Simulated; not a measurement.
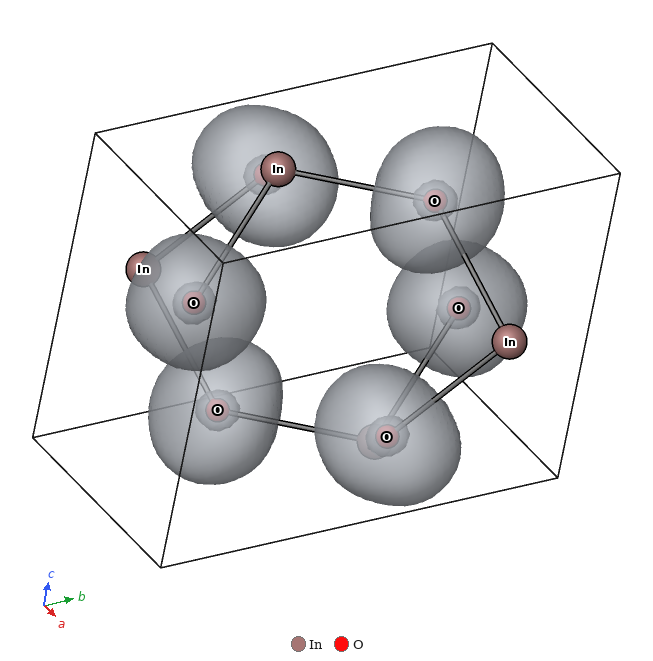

Figure 1: In2O3. Isosurface of the ELF at 0.6 (grey), seen slightly off an axis. Core shells and regions of very low density are left out. Sticks mark near contacts.

Space group P-1; changed on purpose from its base cell (engineering shear strain xy -0.0733, normal strain along z +0.0000); not relaxed (largest force 0.6 eV/Å).

Computed with an electronic-structure code, DFT PBE, scalar-relativistic, plane waves, PAW.

Core electrons are frozen (PAW), and the valence fields are smoothed inside the atomic spheres.

**Describe the localisation domains.**

At this value the surface marks out six regions wrapped around O (the valence shell of each), counted in one cell of 10 atoms. Any copies at cell faces, edges or corners count once. Profiles from the grid: In–O (2.09 Å): the ELF peaks at about 0.80 in the valence shell of O, 0.6 Å from its nucleus, and is about 0.20 at the midpoint; no localised pair shows between them. In–O (2.15 Å): the ELF peaks at about 0.80 in the valence shell of O, 0.6 Å from its nucleus, and is about 0.15 at the midpoint; no localised pair shows between them.

**Does the calculation give a band gap?**

It is gapped, with a Kohn–Sham gap of 0.91 eV at the computed k-points, an upper bound to the gap of this method.

Cost: the PBE single point behind this (10 atoms in its input) took 30 s on 2 threads of Intel Xeon Platinum 8375C (Ice Lake), with a peak memory of 1 GiB. Command: `dft run input.yaml --threads 2 --pin off --max-ram 4096MiB --backend cpu --events-out ev --progress --plain --runs-dir out`. The host was shared, so the time is rough. The program was a development build.
